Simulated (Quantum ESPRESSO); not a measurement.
## PtSe2: single-point calculation (part 2 of 2)

The same run, continued: PtSe2 (P-3m1, 3 atoms in the cell); Kohn-Sham DFT of a periodic cell, PBEsol, PseudoDojo 0.4.1 SR PBEsol standard, no spin polarisation (Quantum ESPRESSO 7.5); cutoff 1170.09 eV, 8×8×5 k-mesh, fermi-dirac of 0.05 eV. The structure derives from an entry of the Crystallography Open Database. The volume is scaled by 1.06.

**What the program printed, continued**
```
   -86.9882 -41.1135 -41.1083 -41.0182 -36.0136 -36.0128 -36.0124 -36.0124
   -35.9930 -35.9921 -35.9909 -35.9907 -35.9850 -35.9850  -1.1509  -0.9236
     5.4834   6.9852   7.2656   8.2371   9.1368   9.2378   9.3954   9.4199
    10.0952  13.5584  14.1829  16.4456  17.7253  20.5993  20.9214  22.0151
    23.2129  25.3893

          k = 0.0000-0.5774 0.2943 (  5840 PWs)   bands (ev):

   -86.9882 -41.1135 -41.1083 -41.0182 -36.0135 -36.0129 -36.0125 -36.0123
   -35.9927 -35.9921 -35.9913 -35.9907 -35.9850 -35.9849  -1.1823  -0.8390
     5.3111   6.8825   7.0192   7.9192   9.1936   9.2433   9.4782   9.7526
    10.9943  13.5210  13.8636  16.4588  17.4368  20.0211  22.0914  22.1467
    23.7104  25.3006

          k = 0.1250 0.2165 0.0000 (  5863 PWs)   bands (ev):

   -86.9883 -41.1090 -41.1072 -41.0184 -36.0133 -36.0131 -36.0127 -36.0122
   -35.9932 -35.9926 -35.9908 -35.9900 -35.9852 -35.9851  -2.2968  -0.4190
     6.2973   6.7312   6.7599   8.0739   8.3052   9.3457  10.6505  10.6570
    12.1666  13.3998  13.9387  17.7037  18.1753  19.1496  20.7255  21.1027
    21.6394  22.6707

          k = 0.1250 0.2165 0.1471 (  5865 PWs)   bands (ev):

   -86.9883 -41.1090 -41.1072 -41.0184 -36.0133 -36.0131 -36.0127 -36.0122
   -35.9930 -35.9923 -35.9911 -35.9901 -35.9852 -35.9851  -2.1745  -0.6204
     6.1983   6.7032   7.0786   8.0324   8.3305   9.3705  10.6620  10.9160
    11.7670  13.4313  13.8589  17.4262  18.3616  19.4919  20.1449  21.2231
    22.1839  23.1422

          k = 0.1250 0.2165 0.2943 (  5871 PWs)   bands (ev):

   -86.9883 -41.1090 -41.1072 -41.0185 -36.0133 -36.0131 -36.0126 -36.0122
   -35.9925 -35.9918 -35.9916 -35.9907 -35.9852 -35.9850  -1.8779  -1.0388
     6.1823   6.6837   7.2947   8.1838   8.2978   9.3981  10.6805  11.2606
    11.7151  12.7310  13.8190  17.4073  18.4416  19.7160  20.4505  21.0872
    22.0656  23.4037

          k = 0.1250 0.3608 0.0000 (  5868 PWs)   bands (ev):

   -86.9882 -41.1113 -41.1081 -41.0183 -36.0132 -36.0130 -36.0127 -36.0123
   -35.9931 -35.9920 -35.9913 -35.9902 -35.9851 -35.9851  -1.7868  -0.6012
     6.5667   6.7867   7.2162   7.3540   8.1579   9.2178   9.8754  10.2160
    11.5260  13.1843  13.9403  17.1183  19.2083  19.7730  20.2426  21.3413
    21.7553  24.1153

          k = 0.1250 0.3608 0.1471 (  5849 PWs)   bands (ev):

   -86.9882 -41.1113 -41.1081 -41.0183 -36.0132 -36.0131 -36.0127 -36.0123
   -35.9930 -35.9923 -35.9912 -35.9902 -35.9851 -35.9850  -1.7129  -0.6752
     6.1685   6.6329   7.0599   7.7998   8.3375   9.2494  10.1365  10.4916
    11.7862  12.5382  13.7998  16.9109  18.7257  19.9883  20.3880  21.9260
    22.8457  23.5513

          k = 0.1250 0.3608 0.2943 (  5848 PWs)   bands (ev):

   -86.9882 -41.1113 -41.1081 -41.0183 -36.0132 -36.0130 -36.0127 -36.0123
   -35.9924 -35.9923 -35.9914 -35.9906 -35.9851 -35.9850  -1.4815  -0.9404
     6.0386   6.4338   7.0589   8.0785   8.4028   9.3144  10.4955  10.5527
    11.2249  12.8321  13.7231  16.9003  18.4445  20.4144  20.9298  22.0218
    22.4852  23.2505

          k = 0.1250 0.5052 0.0000 (  5860 PWs)   bands (ev):

   -86.9882 -41.1130 -41.1088 -41.0182 -36.0136 -36.0129 -36.0126 -36.0121
   -35.9934 -35.9919 -35.9911 -35.9902 -35.9851 -35.9850  -1.2515  -0.8425
     5.8024   6.9116   7.5442   7.9462   8.3077   9.2826   9.3337   9.6905
    10.7226  12.9717  13.8591  16.8833  18.9917  19.2748  21.1525  21.9272
    23.1138  24.8125

          k = 0.1250 0.5052 0.1471 (  5854 PWs)   bands (ev):

   -86.9882 -41.1130 -41.1088 -41.0182 -36.0135 -36.0129 -36.0125 -36.0122
   -35.9933 -35.9921 -35.9910 -35.9904 -35.9850 -35.9850  -1.2695  -0.7885
     5.6498   6.7225   7.2475   8.3025   8.3466   9.3025   9.5190   9.6283
    11.1571  12.7837  13.8220  16.8838  18.3783  19.8405  21.5225  22.1488
    23.3334  23.8273

          k = 0.1250 0.5052 0.2943 (  5845 PWs)   bands (ev):

   -86.9882 -41.1130 -41.1088 -41.0182 -36.0134 -36.0130 -36.0125 -36.0123
   -35.9927 -35.9921 -35.9912 -35.9907 -35.9849 -35.9849  -1.1985  -0.8286
     5.5393   6.5764   7.1502   8.1895   8.5159   9.2999   9.3790   9.9665
    10.9881  13.4570  13.9379  16.8398  18.0383  20.5033  21.0727  22.3574
    23.1444  23.8356

          k = 0.2500 0.4330 0.0000 (  5871 PWs)   bands (ev):

   -86.9882 -41.1122 -41.1096 -41.0182 -36.0134 -36.0130 -36.0127 -36.0120
   -35.9937 -35.9915 -35.9914 -35.9900 -35.9851 -35.9850  -1.3246  -0.7565
     6.1720   6.9042   6.9979   7.7773   7.9510   9.2994   9.6665   9.9583
    11.5284  12.6057  13.2392  16.6871  19.6230  20.2567  21.2168  21.3484
    22.3624  24.7498

          k = 0.2500 0.4330 0.1471 (  5857 PWs)   bands (ev):

   -86.9882 -41.1122 -41.1096 -41.0182 -36.0134 -36.0130 -36.0127 -36.0121
   -35.9934 -35.9918 -35.9912 -35.9904 -35.9850 -35.9850  -1.2656  -0.8036
     6.1289   6.6571   7.0612   7.8250   8.0854   9.2998   9.5359  10.1522
    11.0462  12.7981  13.7299  17.2707  19.4774  19.9238  20.7861  21.2995
    22.7095  24.1682

          k = 0.2500 0.4330 0.2943 (  5834 PWs)   bands (ev):

   -86.9882 -41.1122 -41.1096 -41.0182 -36.0133 -36.0129 -36.0127 -36.0123
   -35.9926 -35.9920 -35.9912 -35.9911 -35.9849 -35.9849  -1.1150  -0.9350
     6.0374   6.3776   7.2493   7.7926   8.2545   9.2975   9.5396  10.0291
    10.5852  13.5050  14.2155  17.8756  18.9385  19.8507  21.0066  21.5726
    22.0176  23.0812

          k = 0.2500 0.5774 0.0000 (  5846 PWs)   bands (ev):

   -86.9882 -41.1123 -41.1105 -41.0181 -36.0135 -36.0129 -36.0128 -36.0118
   -35.9940 -35.9915 -35.9913 -35.9899 -35.9850 -35.9850  -1.0155  -0.9126
     5.8886   6.7714   7.0206   7.9115   8.1370   9.0801   9.7985  10.3158
    11.0154  12.5570  12.7432  16.4966  19.5906  20.7780  21.2537  22.5988
    22.6570  24.1994

          k = 0.2500 0.5774 0.1471 (  5857 PWs)   bands (ev):

   -86.9882 -41.1123 -41.1105 -41.0181 -36.0134 -36.0130 -36.0128 -36.0119
   -35.9936 -35.9916 -35.9913 -35.9902 -35.9850 -35.9850  -1.0071  -0.9025
     5.9451   6.6652   6.9632   7.9638   8.1824   9.0788   9.4661  10.1778
    10.8034  12.8695  13.4398  17.1390  19.6182  20.2475  21.1128  22.3201
    22.6083  23.2298

          k = 0.2500 0.5774 0.2943 (  5852 PWs)   bands (ev):

   -86.9882 -41.1123 -41.1105 -41.0181 -36.0132 -36.0130 -36.0127 -36.0121
   -35.9928 -35.9917 -35.9914 -35.9911 -35.9849 -35.9849  -0.9932  -0.8861
     5.9879   6.5186   7.0249   7.9390   8.2413   8.9578   9.1459  10.1095
    10.3442  13.8469  14.2988  18.0105  19.2228  20.0345  20.4348  21.8546
    22.4853  23.0889

          k = 0.0000 0.1443-0.1471 (  5881 PWs)   bands (ev):

   -86.9883 -41.1073 -41.1065 -41.0186 -36.0134 -36.0134 -36.0123 -36.0122
   -35.9932 -35.9929 -35.9903 -35.9902 -35.9853 -35.9851  -2.4608  -0.5757
     6.1669   6.5892   6.7197   8.5555   8.6325   9.7712  10.8215  11.0914
    12.0327  13.4737  14.3651  17.3001  17.6306  19.4118  19.6766  21.1298
    23.0225  23.0976

          k = 0.0000 0.1443-0.2943 (  5873 PWs)   bands (ev):

   -86.9883 -41.1073 -41.1065 -41.0186 -36.0134 -36.0134 -36.0123 -36.0122
   -35.9926 -35.9923 -35.9910 -35.9908 -35.9853 -35.9850  -2.1474  -1.0781
     6.3113   6.6006   7.3012   8.5017   8.6155   9.7882  10.2174  11.0794
    12.0264  13.3340  14.3775  17.6209  18.1732  19.4063  19.6607  20.7189
    22.5183  22.5774

          k = 0.0000 0.2887-0.1471 (  5863 PWs)   bands (ev):

   -86.9883 -41.1099 -41.1073 -41.0184 -36.0131 -36.0131 -36.0128 -36.0123
   -35.9925 -35.9924 -35.9910 -35.9907 -35.9852 -35.9850  -2.0236  -0.6848
     6.4030   6.8433   7.0140   7.8325   8.4410   9.3395  10.4947  10.5330
    10.7249  14.0511  14.3387  17.5376  18.5869  19.5629  20.4283  20.8349
    21.5017  23.1092

          k = 0.0000 0.2887-0.2943 (  5876 PWs)   bands (ev):

   -86.9883 -41.1099 -41.1073 -41.0184 -36.0132 -36.0131 -36.0128 -36.0122
   -35.9922 -35.9919 -35.9914 -35.9912 -35.9852 -35.9850  -1.7331  -1.0587
     6.1965   6.8081   7.0465   8.1121   8.4601   9.3668  10.6832  10.8954
    10.9360  13.3941  13.8790  17.1365  18.4453  20.1209  20.9817  21.3695
    21.5711  23.1764

          k = 0.0000 0.4330-0.1471 (  5860 PWs)   bands (ev):

   -86.9882 -41.1124 -41.1080 -41.0182 -36.0134 -36.0128 -36.0126 -36.0124
   -35.9925 -35.9919 -35.9913 -35.9910 -35.9851 -35.9850  -1.4348  -0.8702
     6.0849   7.0018   7.2059   7.8195   8.6172   9.1756   9.5296  10.0890
    10.0951  14.2007  14.2949  16.6652  18.2498  20.6032  20.6176  21.2245
    22.2487  24.4820

          k = 0.0000 0.4330-0.2943 (  5844 PWs)   bands (ev):

   -86.9882 -41.1124 -41.1080 -41.0182 -36.0133 -36.0130 -36.0127 -36.0123
   -35.9922 -35.9918 -35.9917 -35.9910 -35.9850 -35.9849  -1.2199  -1.0645
     5.8207   6.7342   6.9034   8.1516   8.7158   9.3896   9.4912  10.3584
    10.8526  13.6280  13.9089  16.7044  17.8793  20.0656  21.6593  22.0016
    23.0572  24.1876

          k =-0.1250 0.3608-0.1471 (  5849 PWs)   bands (ev):

   -86.9882 -41.1113 -41.1081 -41.0183 -36.0132 -36.0130 -36.0126 -36.0123
   -35.9927 -35.9918 -35.9915 -35.9906 -35.9851 -35.9850  -1.6665  -0.7541
     6.5067   6.7275   7.0477   7.8626   8.0489   9.2842   9.8013  10.3515
    10.9508  13.5172  14.1563  17.4821  18.8574  19.5184  20.7101  21.0506
    21.8492  24.1229

          k =-0.1250 0.3608-0.2943 (  5848 PWs)   bands (ev):

   -86.9882 -41.1113 -41.1081 -41.0183 -36.0132 -36.0130 -36.0127 -36.0123
   -35.9922 -35.9920 -35.9915 -35.9910 -35.9851 -35.9850  -1.4129  -1.0288
     6.1937   6.4550   7.1522   8.0508   8.2687   9.3485  10.0639  10.6572
    10.9381  13.0116  14.1012  17.5055  18.3457  20.4865  20.6047  21.3727
    21.8781  23.8399

          k =-0.1250 0.5052-0.1471 (  5854 PWs)   bands (ev):

   -86.9882 -41.1130 -41.1088 -41.0182 -36.0135 -36.0129 -36.0125 -36.0122
   -35.9931 -35.9917 -35.9913 -35.9906 -35.9850 -35.9850  -1.1364  -0.9490
     5.7947   6.8684   7.6228   7.6942   8.3174   9.1939   9.3181   9.9440
    10.5584  13.3936  13.9812  16.9892  18.5439  19.8660  21.2972  21.8026
    22.5000  24.5006

          k =-0.1250 0.5052-0.2943 (  5845 PWs)   bands (ev):

   -86.9882 -41.1130 -41.1088 -41.0182 -36.0133 -36.0130 -36.0124 -36.0124
   -35.9926 -35.9918 -35.9915 -35.9909 -35.9850 -35.9849  -1.0791  -0.9653
     5.6257   6.6569   7.3045   7.8804   8.4654   9.2315   9.3254  10.2401
    10.6649  13.3476  14.3588  17.0941  18.1050  20.0801  21.3081  21.7945
    22.7890  24.1929

     the Fermi energy is    12.4796 ev

!    total energy              =    -745.63720451 Ry
     estimated scf accuracy    <          5.7E-10 Ry
     smearing contrib. (-TS)   =      -0.00044496 Ry
     internal energy E=F+TS    =    -745.63675956 Ry

     The total energy is F=E-TS. E is the sum of the following terms:
     one-electron contribution =    -374.99622053 Ry
     hartree contribution      =     201.90965772 Ry
     xc contribution           =    -143.07327892 Ry
     ewald contribution        =    -429.47691783 Ry

     convergence has been achieved in   9 iterations

     Forces acting on atoms (cartesian axes, Ry/au):

     atom    1 type  1   force =     0.00000000   -0.00000000    0.00000000
     atom    2 type  2   force =    -0.00000000   -0.00000000    0.01311974
     atom    3 type  2   force =     0.00000000    0.00000000   -0.01311974

     Total force =     0.018554     Total SCF correction =     0.000045

     Computing stress (Cartesian axis) and pressure

          total   stress  (Ry/bohr**3)                   (kbar)     P=      -49.16
  -0.00035937  -0.00000000   0.00000000          -52.86       -0.00        0.00
  -0.00000000  -0.00035937   0.00000000           -0.00      -52.86        0.00
   0.00000000   0.00000000  -0.00028383            0.00        0.00      -41.75

=------------------------------------------------------------------------------=
   JOB DONE.
=------------------------------------------------------------------------------=
```

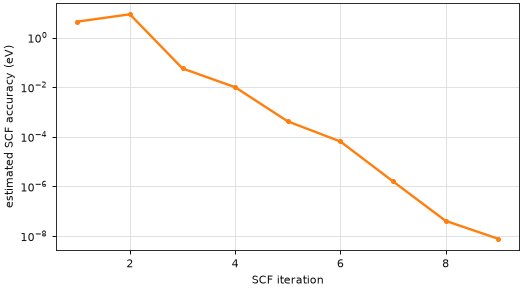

Fig. 1: Convergence of the self-consistent field: estimated SCF accuracy against the iteration. The field takes 9 iterations in all.

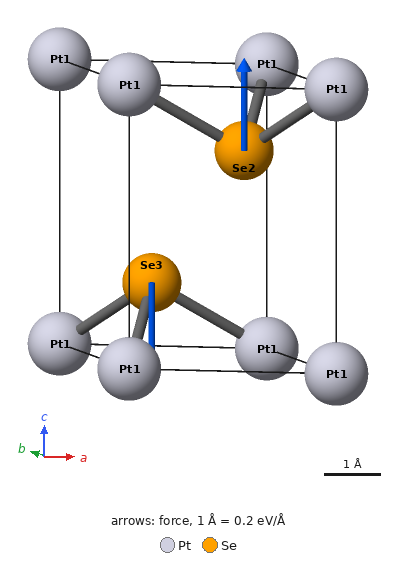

Fig. 2: Forces on the atoms as blue arrows (ball-and-stick view of the cell of the calculation, seen slightly off an axis; atoms are numbered from 1 in the order of the input). The largest act on Se2, Se3 (0.34 eV/Å). The geometry is not a stationary point of this energy.

This output came from the following input.

**Input file**
```
&CONTROL
  calculation = 'scf'
  prefix = 'pwscf'
  outdir = './tmp'
  pseudo_dir = './pseudo'
  tprnfor = .true.
  tstress = .true.
  disk_io = 'nowf'
/
&SYSTEM
  ibrav = 0
  nat = 3
  ntyp = 2
  ecutwfc = 86
  nbnd = 34
  occupations = 'smearing'
  smearing = 'fd'
  degauss = 0.00367493
/
&ELECTRONS
  conv_thr = 6d-10
  electron_maxstep = 120
  mixing_beta = 0.5
/
ATOMIC_SPECIES
Pt   195.0840 Pt.upf
Se    78.9710 Se.upf
CELL_PARAMETERS angstrom
   3.7970381507    0.0000000000    0.0000000000
  -1.8985190754    3.2883314977    0.0000000000
   0.0000000000    0.0000000000    5.1612801071
ATOMIC_POSITIONS crystal
Pt     0.0000000000    0.0000000000    0.0000000000
Se     0.6666666667    0.3333333333    0.7500000000
Se     0.3333333333    0.6666666667    0.2500000000
K_POINTS automatic
8 8 5 0 0 0
```

Launched with:
```bash
OMP_NUM_THREADS=1 pw.x -in pw.in > pw.out
```

**Key numbers**

- outcome: converged
- space group (tolerance 0.01 Å): P-3m1 (164)
- electrons treated: 50
- free energy: −10144.9110 eV
- Fermi energy: 12.480 eV
- gap on the k-point mesh: none (metallic)
- pressure: −4.92 GPa
- largest force (length of the vector): 0.337 eV/Å
- hardware: 1 thread of Arm Neoverse V1, 24 GiB of memory available, shared host
- wall time: 2.4 min
- peak memory: 0.22 GiB

Spin–orbit coupling is left out, which matters for Pt.
